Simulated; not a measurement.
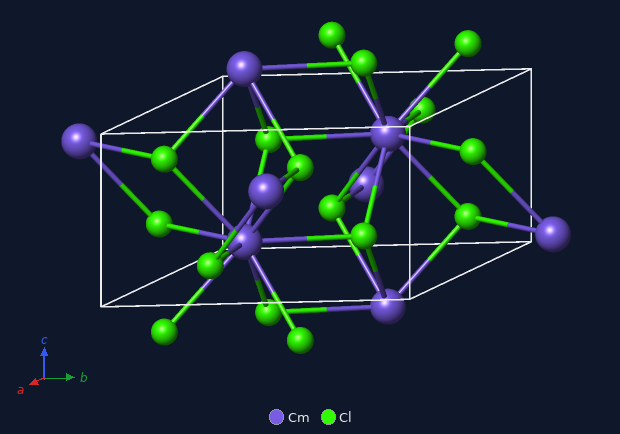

A ball-and-stick picture of a crystal structure, seen slightly off an axis. The frame is the conventional unit cell; atoms at its boundary are shown with their periodic copies. Atoms outside the box are added where they are bonded to one inside.

The composition is CmCl3.

**How many neighbours does Cl have, and of what kind?**

Each Cl has three Cm in a trigonal pyramidal arrangement.

**What does the coordination shell of Cm look like?**

Nine Cl.

**Describe the bonded network.**

The bonds build a three-dimensional framework.

The geometry is that of a structure as deposited in the Crystallography Open Database, scaled to 102.8 % of the listed volume, without relaxation. It went into a calculation with the program.

The run behind this (8 atoms in its input) took 89 s of wall time on one thread (processor not recorded). The program was a development build.
